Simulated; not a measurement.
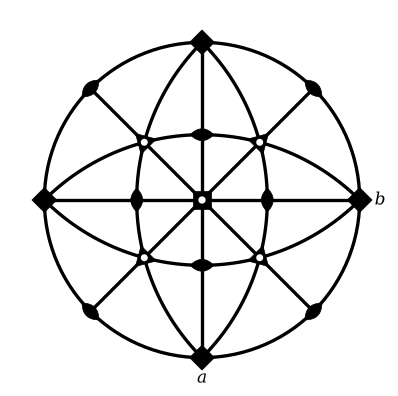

Stereographic projection: heavy lines are mirror planes (a heavy rim: a mirror in the plane of the page); lens, triangle, square and hexagon are 2-, 3-, 4- and 6-fold axes, a lens in an open square is −4, a triangle in an open hexagon −6; thin dashed diameters join the ends of axes that lie in the page; a small open circle marks inversion. The c axis points at the viewer. Computed from the symmetry operations of a computed or model structure of composition ZrO.

> Identify the point group and its elements.

m-3m (Oh), order 48, cubic system: three fourfold axes, four threefold axes, six twofold axes, nine mirror planes, an inversion centre.

> Which physical properties does it allow?

It is centrosymmetric, so neither piezoelectric nor pyroelectric; it is not chiral.

Cost: the PBE single point behind this (16 atoms in its input) took 2.3 s of wall time on 4 threads of AMD EPYC 7R43 (Zen 3). The host was shared, so the time is rough. The program was a development build.
